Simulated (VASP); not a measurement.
# Run report: BaTiO₃, geometry relaxation (part 2 of 3)

Continued. System: BaTiO₃ (R3m, 5 atoms in the cell). Method: Kohn-Sham DFT of a periodic cell, LDA, VASP PAW LDA potentials, recommended, no spin polarisation (VASP 6.6.1); cutoff 600 eV, 7×7×7 k-mesh, Gaussian smearing of 0.03 eV. The structure derives from an entry of the Crystallography Open Database.

Geometry of the input (Å; fractional positions):
```
2.8274  1.6324  2.3184
-2.8274  1.6324  2.3184
0.0000  -3.2648  2.3184
Ba 0.0000  0.0000  0.0000
Ti 0.4845  0.4845  0.4845
O  0.5086  0.5086  0.0175
O  0.0175  0.5086  0.5086
O  0.5086  0.0175  0.5086
```

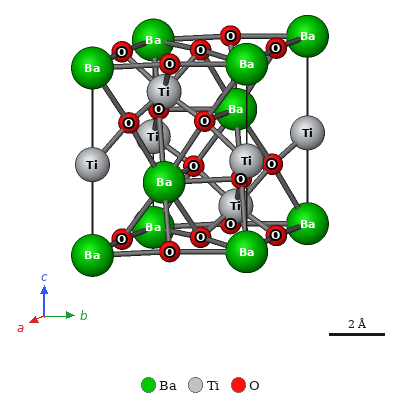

*The structure as given in the input (ball-and-stick view of the cell 3 times as large as that of the calculation, set on its symmetry axes, seen slightly off an axis).*

## Parts of OUTCAR, continued
```
  volume of cell :      64.2010

  direct lattice vectors                    reciprocal lattice vectors
     2.827366608  1.632380872  2.318393493     0.176843002  0.102100355  0.143777721
    -2.827366608  1.632380872  2.318393493    -0.176843002  0.102100355  0.143777721
     0.000000000 -3.264761745  2.318393493     0.000000000 -0.204200710  0.143777721

  length of vectors
     4.004200000  4.004200000  4.004200000     0.249739791  0.249739791  0.249739791

  position of ions in fractional coordinates (direct lattice)
     0.000000000  0.000000000  0.000000000
     0.484500000  0.484500000  0.484500000
     0.508600000  0.508600000  0.017500000
     0.017500000  0.508600000  0.508600000
     0.508600000  0.017500000  0.508600000

  ion indices of the primitive-cell ions
   primitive index   ion index
                 1           1
                 2           2
                 3           3
                 4           4
                 5           5

----------------------------------------------------------------------------------------

 KPOINTS: regular mesh

Automatic generation of k-mesh.
 Grid dimensions read from file:
 generate k-points for:    7    7    7

 Generating k-lattice:

  Cartesian coordinates                     Fractional coordinates (reciprocal lattice)
     0.025263286  0.014585765  0.020539674     0.142857143  0.000000000  0.000000000
    -0.025263286  0.014585765  0.020539674     0.000000000  0.142857143  0.000000000
     0.000000000 -0.029171530  0.020539674     0.000000000  0.000000000  0.142857143

  Length of vectors
     0.035677113  0.035677113  0.035677113

  Shift w.r.t. Gamma in fractional coordinates (k-lattice)
     0.000000000  0.000000000  0.000000000

 Subroutine IBZKPT returns following result:
 ===========================================

 Found     44 irreducible k-points:

 Following reciprocal coordinates:
            Coordinates               Weight
  0.000000  0.000000  0.000000      1.000000
  0.142857  0.000000  0.000000      6.000000
  0.285714  0.000000  0.000000      6.000000
  0.428571  0.000000  0.000000      6.000000
  0.142857  0.142857  0.000000      6.000000
  0.285714  0.142857  0.000000     12.000000
  0.428571  0.142857 -0.000000     12.000000
 -0.428571  0.142857  0.000000     12.000000
 -0.285714  0.142857  0.000000     12.000000
 -0.142857  0.142857  0.000000      6.000000
  0.285714  0.285714  0.000000      6.000000
  0.428571  0.285714  0.000000     12.000000
 -0.428571  0.285714  0.000000     12.000000
 -0.285714  0.285714  0.000000      6.000000
  0.428571  0.428571  0.000000      6.000000
 -0.428571  0.428571  0.000000      6.000000
  0.142857  0.142857  0.142857      2.000000
  0.285714  0.142857  0.142857      6.000000
  0.428571  0.142857  0.142857      6.000000
 -0.428571  0.142857  0.142857      6.000000
 -0.285714  0.142857  0.142857      6.000000
 -0.142857  0.142857  0.142857      6.000000
  0.285714  0.285714  0.142857      6.000000
  0.428571  0.285714  0.142857     12.000000
 [... further k-points ...]
   k-points           NKPTS =     44   k-points in BZ     NKDIM =     44   number of bands    NBANDS=     24
   number of dos      NEDOS =    301   number of ions     NIONS =      5
   total plane-waves  NPLWV =  32768
   dimension x,y,z NGX =    32 NGY =   32 NGZ =   32
   dimension x,y,z NGXF=    64 NGYF=   64 NGZF=   64
   ions per type =               1   1   3
   NGX,Y,Z   is equivalent  to a cutoff of  13.29, 13.29, 13.29 a.u.
   NGXF,Y,Z  is equivalent  to a cutoff of  26.57, 26.57, 26.57 a.u.
 SYSTEM =  BaTiO3
   PREC   = accura    normal or accurate (medium, high low for compatibility)
   ISTART =      0    job   : 0-new  1-cont  2-samecut
   ICHARG =      2    charge: 1-file 2-atom 10-const
   ISPIN  =      1    spin polarized calculation?
   LNONCOLLINEAR =      F non collinear calculations
   LSORBIT =      F    spin-orbit coupling
   LASPH  =      T    aspherical Exc in radial PAW
   ENCUT  =  600.0 eV  44.10 Ry    6.64 a.u.   8.00  8.00  8.00*2*pi/ulx,y,z
   NELM   =     80;   NELMIN=  2; NELMDL= -5     # of ELM steps
   EDIFF  = 0.1E-05   stopping-criterion for ELM
   LREAL  =      F    real-space projection
   EDIFFG = -.1E-01   stopping-criterion for IOM
   NSW    =     90    number of steps for IOM
   IBRION =      2    ionic relax: 0-MD 1-quasi-New 2-CG
   NFREE  =      1    steps in history (QN), initial steepest desc. (CG)
   ISIF   =      3    stress and relaxation
   ISYM   =      2    0-nonsym 1-usesym 2-fastsym
   POTIM  = 0.5000    time-step for ionic-motion
   TEBEG  =    0.0;   TEEND  =   0.0 temperature during run
   PSTRESS=    0.0 pullay stress
   NELECT =      40.0000    total number of electrons
   NUPDOWN=      -1.0000    fix difference up-down
   EMIN   =  10.00;   EMAX   =-10.00  energy-range for DOS
   EFERMI =   0.00;   METHOD = LEGACY
   ISMEAR =     0;   SIGMA  =   0.03  broadening in eV -4-tet -1-fermi 0-gaus
   EFERMI_NEDOS =   21; number of points for ismear=-14 and -15
   IALGO  =     38    algorithm
   IMIX   =      4    mixing-type and parameters
     AMIX     =   0.40;   BMIX     =  1.00
     AMIX_MAG =   1.60;   BMIX_MAG =  1.00
  volume/ion in A,a.u.               =      12.84        86.65
  Fermi-wavevector in a.u.,A,eV,Ry     =   1.398237  2.642285 26.600301  1.955067
  Thomas-Fermi vector in A             =   2.521415
   LORBIT       =      0    0 simple, 1 ext, 2 COOP (PROOUT), +10 PAW based schemes
   GGA     = CA    functional components
   LHFCALC =     F    Hartree Fock is set to
   AEXX    =    0.0000 exact exchange contribution
   IVDW    =     0    specifies the selected vdW correction
   LEPSILON=     F    determine dielectric tensor
   LRPA    =     F    only Hartree local field effects (RPA)
 conjugate gradient relaxation of ions
 non-spin polarized calculation
 Gauss-broadening in eV      SIGMA  =   0.03
  energy-cutoff  :      600.00
  volume of cell :       64.20
 maximum number of plane-waves:      2170
   NGX = 15   NGY = 15   NGZ = 15

--------------------------------------- Ionic step        1  -------------------------------------------

 number of electron      39.9999996 magnetization

 Free energy of the ion-electron system (eV)
  ---------------------------------------------------
  ext. energy  EPLUGINS =         0.00000000
  ---------------------------------------------------
  free energy    TOTEN  =       -44.14667399 eV

  energy without entropy =      -44.14667399  energy(sigma->0) =      -44.14667399

------------------------ aborting loop because EDIFF is reached ----------------------------------------

  FORCE on cell =-STRESS in cart. coord.  units (eV):
  Direction    XX          YY          ZZ          XY          YZ          ZX
  --------------------------------------------------------------------------------------
  -------------------------------------------------------------------------------------
  Total       -1.6092884     -1.6092884     -1.6685506      0.0000000      0.0000000     -0.0000000
  in kB      -40.1608083    -40.1608083    -41.6397327      0.0000000      0.0000000     -0.0000000
  external PRESSURE =     -40.6537831 kB  Pullay stress =       0.0000000 kB

 VOLUME and BASIS-vectors are now :
 -----------------------------------------------------------------------------
  energy-cutoff  :      600.00
  volume of cell :       64.20
      direct lattice vectors                 reciprocal lattice vectors
     2.827366608  1.632380872  2.318393493     0.176843002  0.102100355  0.143777721
    -2.827366608  1.632380872  2.318393493    -0.176843002  0.102100355  0.143777721
     0.000000000 -3.264761745  2.318393493     0.000000000 -0.204200710  0.143777721

 POSITION                                       TOTAL-FORCE (eV/Angst)
 -----------------------------------------------------------------------------------
      0.00000      0.00000      0.00000         0.000000      0.000000     -0.142915
      0.00000     -0.00000      3.36978         0.000000     -0.000000      0.096624
      0.00000      1.60332      2.39884         0.000000      0.041250      0.015430
     -1.38852     -0.80166      2.39884        -0.035723     -0.020625      0.015430
      1.38852     -0.80166      2.39884         0.035723     -0.020625      0.015430
 -----------------------------------------------------------------------------------
    total drift:                               -0.000000     -0.000001      0.000365

  FREE ENERGIE OF THE ION-ELECTRON SYSTEM (eV)
  ---------------------------------------------------
  free  energy   TOTEN  =       -44.1466739870 eV

  energy  without entropy=      -44.1466739870  energy(sigma->0) =      -44.14667399

--------------------------------------- Ionic step        2  -------------------------------------------

 number of electron      40.0000005 magnetization

------------------------ aborting loop because EDIFF is reached ----------------------------------------

  FORCE on cell =-STRESS in cart. coord.  units (eV):
  Direction    XX          YY          ZZ          XY          YZ          ZX
  --------------------------------------------------------------------------------------
  -------------------------------------------------------------------------------------
  Total        1.8382032      1.8382032      1.6209319      0.0000000     -0.0000000      0.0000000
  in kB       48.1064505     48.1064505     42.4203818      0.0000000     -0.0000000      0.0000000
  external PRESSURE =      46.2110943 kB  Pullay stress =       0.0000000 kB

 VOLUME and BASIS-vectors are now :
 -----------------------------------------------------------------------------
  energy-cutoff  :      600.00
  volume of cell :       61.22
      direct lattice vectors                 reciprocal lattice vectors
     2.783465327  1.607034456  2.281069534     0.179632200  0.103710699  0.146130282
    -2.783465327  1.607034456  2.281069534    -0.179632200  0.103710699  0.146130282
     0.000000000 -3.214068912  2.281069534     0.000000000 -0.207421398  0.146130282

 POSITION                                       TOTAL-FORCE (eV/Angst)
 -----------------------------------------------------------------------------------
      0.00000     -0.00000      6.83642         0.000000      0.000000     -0.055980
      0.00000     -0.00000      3.32012         0.000000     -0.000000      0.537518
      0.00000      1.58039      2.36096         0.000000      0.331119     -0.160513
     -1.36866     -0.79019      2.36096        -0.286758     -0.165560     -0.160513
      1.36866     -0.79019      2.36096         0.286758     -0.165560     -0.160513
 -----------------------------------------------------------------------------------
    total drift:                               -0.000000     -0.000001     -0.000064

  FREE ENERGIE OF THE ION-ELECTRON SYSTEM (eV)
  ---------------------------------------------------
  free  energy   TOTEN  =       -44.1481067372 eV

  energy  without entropy=      -44.1481067372  energy(sigma->0) =      -44.14810674

--------------------------------------- Ionic step        3  -------------------------------------------

 number of electron      40.0000000 magnetization

------------------------ aborting loop because EDIFF is reached ----------------------------------------

  FORCE on cell =-STRESS in cart. coord.  units (eV):
  Direction    XX          YY          ZZ          XY          YZ          ZX
  --------------------------------------------------------------------------------------
  -------------------------------------------------------------------------------------
  Total        0.1066382      0.1066382     -0.0345105      0.0000000      0.0000000      0.0000000
  in kB        2.7267601      2.7267601     -0.8824405      0.0000000      0.0000000      0.0000000
  external PRESSURE =       1.5236933 kB  Pullay stress =       0.0000000 kB

 VOLUME and BASIS-vectors are now :
 -----------------------------------------------------------------------------
  energy-cutoff  :      600.00
  volume of cell :       62.66
      direct lattice vectors                 reciprocal lattice vectors
     2.804808263  1.619356806  2.299214856     0.178265305  0.102921522  0.144977027
    -2.804808263  1.619356806  2.299214856    -0.178265305  0.102921522  0.144977027
     0.000000000 -3.238713612  2.299214856     0.000000000 -0.205843043  0.144977027

 POSITION                                       TOTAL-FORCE (eV/Angst)
 -----------------------------------------------------------------------------------
      0.00000     -0.00000      6.89419        -0.000000      0.000000     -0.102602
      0.00000     -0.00000      3.34425        -0.000000     -0.000000      0.321815
      0.00000      1.59153      2.37937        -0.000000      0.188404     -0.073071
     -1.37831     -0.79577      2.37937        -0.163163     -0.094202     -0.073071
      1.37831     -0.79577      2.37937         0.163163     -0.094202     -0.073071
 -----------------------------------------------------------------------------------
    total drift:                                0.000000     -0.000001      0.000002

  FREE ENERGIE OF THE ION-ELECTRON SYSTEM (eV)
  ---------------------------------------------------
  free  energy   TOTEN  =       -44.1671880471 eV

  energy  without entropy=      -44.1671880471  energy(sigma->0) =      -44.16718805

[... ionic steps 4 to 12 ...]

--------------------------------------- Ionic step       13  -------------------------------------------

 number of electron      40.0000016 magnetization

------------------------ aborting loop because EDIFF is reached ----------------------------------------

  FORCE on cell =-STRESS in cart. coord.  units (eV):
  Direction    XX          YY          ZZ          XY          YZ          ZX
  --------------------------------------------------------------------------------------
  -------------------------------------------------------------------------------------
  Total       -0.0088500     -0.0088500      0.0461271      0.0000000     -0.0000000      0.0000000
  in kB       -0.2283129     -0.2283129      1.1899898      0.0000000     -0.0000000      0.0000000
  external PRESSURE =       0.2444547 kB  Pullay stress =       0.0000000 kB

 VOLUME and BASIS-vectors are now :
 -----------------------------------------------------------------------------
  energy-cutoff  :      600.00
  volume of cell :       62.10
      direct lattice vectors                 reciprocal lattice vectors
     2.799267512  1.616157851  2.287935819     0.178618156  0.103125240  0.145691733
    -2.799267512  1.616157851  2.287935819    -0.178618156  0.103125240  0.145691733
    -0.000000000 -3.232315703  2.287935819     0.000000000 -0.206250480  0.145691733

 POSITION                                       TOTAL-FORCE (eV/Angst)
 -----------------------------------------------------------------------------------
     -0.00000     -0.00000      6.86162         0.000000      0.000000     -0.002761
     -0.00000     -0.00000      3.36731        -0.000000     -0.000000      0.002488
     -0.00000      1.60031      2.35412         0.000000      0.014130      0.000091
     -1.38591     -0.80015      2.35412        -0.012237     -0.007065      0.000091
      1.38591     -0.80015      2.35412         0.012237     -0.007065      0.000091
 -----------------------------------------------------------------------------------
    total drift:                               -0.000000     -0.000001      0.000506

  FREE ENERGIE OF THE ION-ELECTRON SYSTEM (eV)
  ---------------------------------------------------
  free  energy   TOTEN  =       -44.1773004380 eV

  energy  without entropy=      -44.1773004380  energy(sigma->0) =      -44.17730044

--------------------------------------- Ionic step       14  -------------------------------------------

 number of electron      40.0000016 magnetization

------------------------ aborting loop because EDIFF is reached ----------------------------------------
```

The LDA cell relaxation behind this (5 atoms in its input) took 3.3 min of wall time on 2 MPI ranks of Intel Xeon Platinum 8259CL (Skylake/Cascade Lake). The command was `mpirun -np 2 vasp_std > vasp.out`. The host was shared, so the time is rough.
